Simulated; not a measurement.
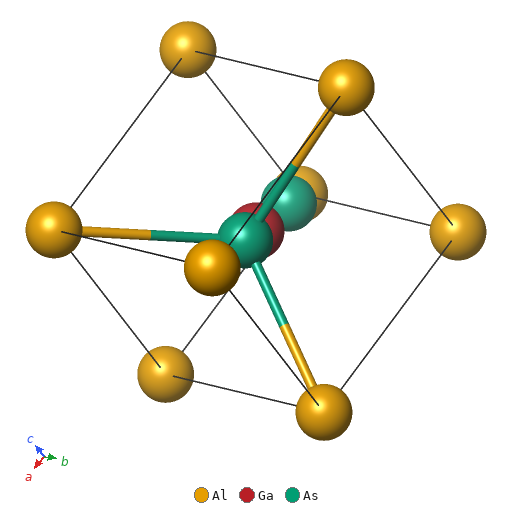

System: AlGaAs₂, space group R3m (No. 160). The picture shows the cell.

Structure:
```
CELL_PARAMETERS angstrom
2.02869 1.17127 6.62358
-2.02869 1.17127 6.62358
0.00000 -2.34253 6.62358
ATOMIC_POSITIONS crystal
Al 0.99973 0.99973 0.99973
Ga 0.50016 0.50016 0.50016
As 0.12465 0.12465 0.12465
As 0.62546 0.62546 0.62546
```

How it was computed, with an electronic-structure code: mode Grüneisen parameters, minus d ln(frequency) over d ln(volume), from cells at 0.98 and 1.02 times the rest volume with shape and atoms relaxed, modes matched by rank; plane waves with PAW datasets, Γ-centred k mesh. Level: PBE, no spin polarisation.

wave cutoff 420 eV; k mesh 12×12×12; occupations fixed; phonon method linear response; q mesh 1×1×1.

What does the calculation give for the mode Grüneisen parameters against frequency?

They run from −1.18 to 1.37; 2 of the 9 modes have negative values and soften under compression.

```
     at  frequency (cm⁻¹)      γ
(0 0 0)              66.3  -1.18
(0 0 0)              66.3  -1.18
(0 0 0)             203.2   0.81
(0 0 0)             233.4   1.35
(0 0 0)             244.7   1.37
(0 0 0)             244.7   1.37
(0 0 0)             343.7   1.24
(0 0 0)             343.7   1.24
(0 0 0)             347.9   1.17
```

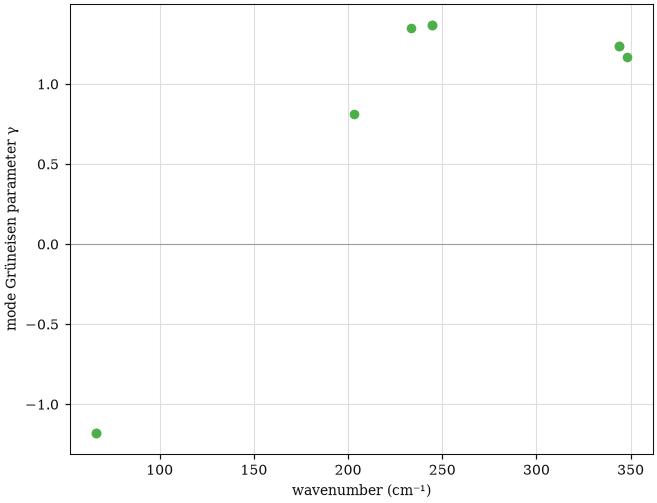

Note: a crossing between the sampled k points may be missed; response not fully shown to be converged on the k mesh.

Wall times: PBE cell relaxation (4 atoms), 42 s; PBE fixed-volume relaxation (2 runs, 4 atoms), 41 to 48 s each; PBE phonon run (3 runs), 12 to 26 min each. They ran on 2 threads of Intel Xeon 6975P-C (Granite Rapids). Launch command: `dft run input.yaml --threads 2 --pin off --max-ram 7168MiB --backend cpu --events-out ev --progress --plain --runs-dir out`. The times give a sense of scale, and aren't a controlled comparison. The hosts were shared, and the program was a development build.
